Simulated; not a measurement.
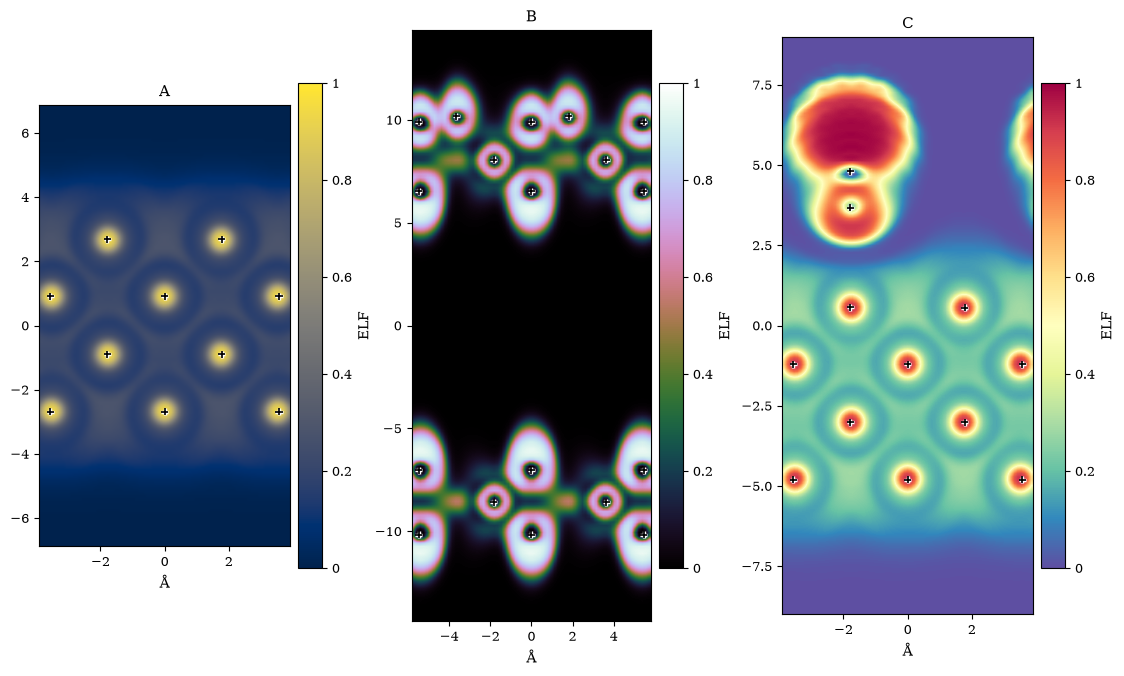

The electron localisation function of 3 systems, each on a plane through atoms (crosses mark nuclei in the plane).

Computed with DFT PBE+D3(BJ), scalar-relativistic, plane waves, PAW.

System 1: W₂CS₄ (slab), the (110) plane of the calculation cell, a cut from vacuum to vacuum. The program warned that a starting moment wasn't kept; spin-polarised, but the moments vanished.

```xyz
7
Lattice="3.1597 0.0000 0.0000 -1.5799 2.7364 0.0000 0.0000 0.0000 39.0915" Properties=species:S:1:pos:R:3 pbc="T T T"
S     1.5799    0.9121    8.5001
W     0.0000    1.8243   10.0758
S     1.5799    0.9121   11.6520
S     1.5799    0.9121   25.1999
W     0.0000    1.8243   26.7370
S     1.5799    0.9121   28.5809
C     0.0000    0.0000   28.8558
```

System 2: Cu₁₆CO (slab), the (11̄0) plane of the calculation cell, a cut from vacuum to vacuum. Computed without spin polarisation.

```xyz
18
Lattice="5.0394 0.0000 0.0000 0.0000 5.0394 0.0000 0.0000 0.0000 24.4951" Properties=species:S:1:pos:R:3 pbc="T T T"
Cu    1.2598    1.2598    8.0001
Cu    1.2598    3.7795    8.0001
Cu    3.7795    1.2598    8.0001
Cu    3.7795    3.7795    8.0001
Cu    2.5197    2.5197    9.7816
Cu    2.5197    0.0000    9.7816
Cu    0.0000    2.5197    9.7816
Cu    0.0000    0.0000    9.7816
Cu    3.7802    3.7802   11.5991
Cu    3.7802    1.2592   11.5991
Cu    1.2592    3.7802   11.5991
Cu    1.2592    1.2592   11.5991
Cu    0.0000    0.0000   13.3650
Cu    0.0000    2.5197   13.3596
Cu    2.5197    0.0000   13.3596
Cu    2.5197    2.5197   13.3635
C     0.0000    0.0000   17.6061
O     0.0000    0.0000   16.4705
```

System 3: Cu (slab), the (110) plane of the calculation cell, a cut from vacuum to vacuum. Computed without spin polarisation.

```yaml
crystal:
  lattice:
    - [5.03937, 0.00000, 0.00000]
    - [0.00000, 5.03937, 0.00000]
    - [0.00000, 0.00000, 21.34506]
  atoms:
    - { symbol: Cu, position: [0.25000, 0.25000, 0.37479] }
    - { symbol: Cu, position: [0.25000, 0.75000, 0.37479] }
    - { symbol: Cu, position: [0.75000, 0.25000, 0.37479] }
    - { symbol: Cu, position: [0.75000, 0.75000, 0.37479] }
    - { symbol: Cu, position: [0.50000, 0.50000, 0.45826] }
    - { symbol: Cu, position: [0.50000, 0.00000, 0.45826] }
    - { symbol: Cu, position: [0.00000, 0.50000, 0.45826] }
    - { symbol: Cu, position: [0.00000, 0.00000, 0.45826] }
    - { symbol: Cu, position: [0.75000, 0.75000, 0.54350] }
    - { symbol: Cu, position: [0.75000, 0.25000, 0.54350] }
    - { symbol: Cu, position: [0.25000, 0.75000, 0.54350] }
    - { symbol: Cu, position: [0.25000, 0.25000, 0.54350] }
    - { symbol: Cu, position: [0.00000, 0.00000, 0.62631] }
    - { symbol: Cu, position: [0.00000, 0.50000, 0.62631] }
    - { symbol: Cu, position: [0.50000, 0.00000, 0.62631] }
    - { symbol: Cu, position: [0.50000, 0.50000, 0.62631] }
```

### Which map belongs to which system?

Panel A is system 3, Cu: the plane holds Cu. Cu–Cu (2.52 Å): the ELF is about 0.20 at the midpoint; no shared electron pair shows on this line. Panel B is system 1, W₂CS₄: the plane holds S, W and C. C–S (1.84 Å): the ELF peaks at about 0.80 between the atoms. Panel C is system 2, Cu₁₆CO: the plane holds Cu, C and O. C–O (1.14 Å): the ELF peaks at about 0.85 between the atoms.

Timing: 3 timed runs behind this (PBE+D3(BJ) relaxation; inputs of 7 to 18 atoms) needed 17 s to 10 min of wall time each, on 2 to 8 threads of Intel Xeon 6975P-C (Granite Rapids) or Intel Xeon at 2.5 GHz (Skylake/Cascade Lake). Launch command of the longest: `dft run input.yaml --threads 2 --pin off --max-ram 5120MiB --backend cpu --events-out ev --progress --plain --runs-dir out`. The hosts were shared with other jobs. The program was a development build.
